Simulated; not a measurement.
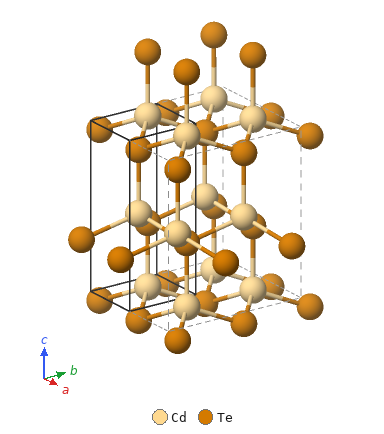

Ball-and-stick model, viewed slightly off an axis. A 2×2×1 array of cells is drawn; the unit cell has the solid edges. Some neighbours outside the box are added.

Formula: CdTe. Within 0.01 Å the space group is P6_3mc (No. 186), primitive hexagonal: wurtzite. The cell has 4 atoms, namely 2 Cd, 2 Te. About every Cd there are four Te in a tetrahedral arrangement. Te is linked to four Cd in a tetrahedral arrangement. The bonds build a three-dimensional framework.

The structure was taken from a structure listed in the Materials Project. Earlier steps of the study may have refined or changed the cell and positions. An electronic-structure calculation with the program was run on it.

Timing: the r2SCAN+rVV10 single point behind this (4 atoms in its input) took 51 s (wall time) on 2 threads of AMD EPYC 7R13 (Zen 3), with a peak memory of 1.4 GiB. The host was shared, so the time is rough. The program was a development build.
